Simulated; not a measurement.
Input of the run:

```
crystal:
  lattice:
    - [1.797503265, 1.0377889939, 9.2542660307]
    - [-1.797503265, 1.0377889939, 9.2542660307]
    - [0.0, -2.0755779879, 9.2542660307]
  atoms:
    - { symbol: Ti, position: [0.6195569707, 0.6195569707, 0.6195569707] }
    - { symbol: Ti, position: [0.3804430293, 0.3804430293, 0.3804430293] }
    - { symbol: Te, position: [0.2209183119, 0.2209183119, 0.2209183119] }
    - { symbol: Te, position: [0.7790816881, 0.7790816881, 0.7790816881] }
    - { symbol: P, position: [0.0, 0.0, 0.0] }
basis:
  ecutwfc: 420
kpoints:
  mp_grid: { grid: [12, 12, 12] }
  band_path:
    path:
      - [[0.0, 0.0, 0.0], [0.5, 0.5, 0.5], [0.82494949, 0.17505051, 0.5]]
      - [[0.5, -0.17505051, 0.17505051], [0.5, 0.0, 0.0], [0.0, 0.0, 0.0], [0.33752525, -0.33752525, 0.0]]
      - [[0.66247475, 0.0, 0.33752525], [0.5, 0.0, 0.5], [0.0, 0.0, 0.0]]
    npoints: 14
hamiltonian:
  xc: pbe
  dispersion: d3bj
scf:
  occupations: { method: gaussian, width: 0.1 }
  n_extra_bands: 12
output:
  forces: true
  stress: true
  eigenvalues: true
  populations: true
  dos: { projected: true, de: 0.02, nscf_kmesh: { grid: [18, 18, 18] } }
  bader: true
  write_density: true
  write_potential: true
  elf: true
  volumetric_format: npy
```

Run as:
```bash
dft run input.yaml --threads 2 --pin off --max-ram 5120MiB --backend cpu --events-out ev --progress --plain --runs-dir out
```

What will the band structure and density of states look like? The path is Γ–T–H2|H0–L–Γ–S0|S2–F–Γ.

A metal: bands cross the Fermi level along this path. At L the nearest levels lie 0.50 eV below and 1.34 eV above the Fermi level. The density of states at the Fermi level is about 2.3 per eV and cell (mean within 0.25 eV), or 0.46 per atom. By projected weight, the states within 0.3 eV of the Fermi level are Ti (70 %) and Te (25 %).

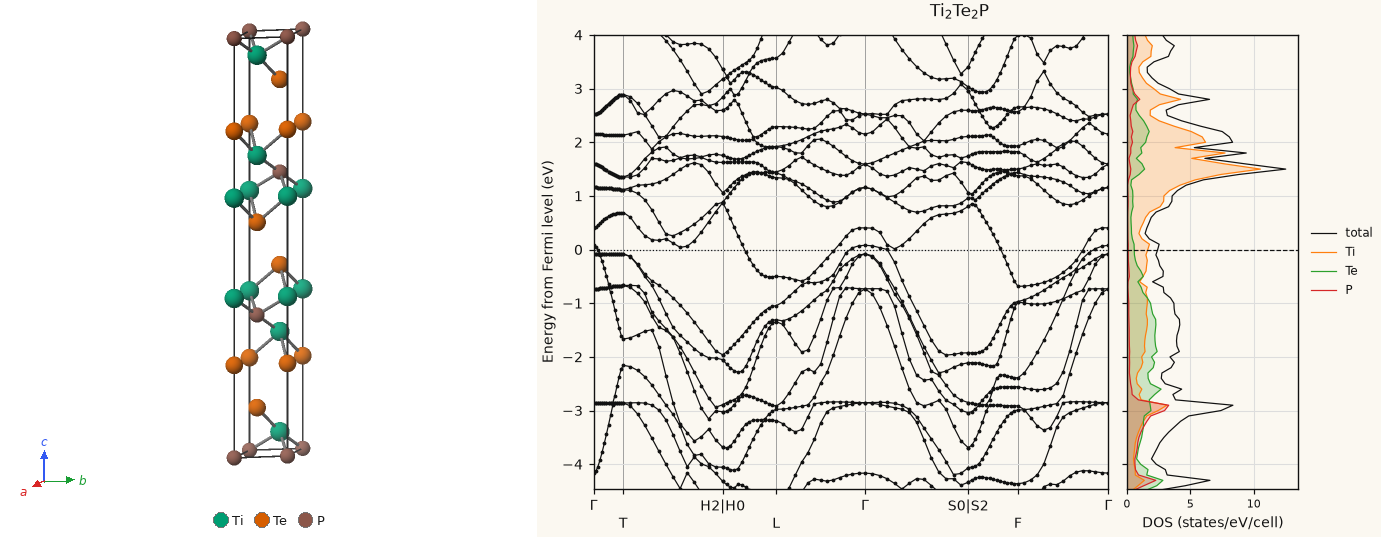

Band structure and density of states, beside the structure. Energies are counted from the Fermi level. The partial curves are projected on Löwdin-orthogonalised atomic shells.

Cost: the PBE+D3(BJ) single point behind this (5 atoms in its input) needed 87 s of wall time on 2 threads of Arm Neoverse V2, with a peak memory of 1.5 GiB. The host was shared, so the time is rough. The program was a development build.
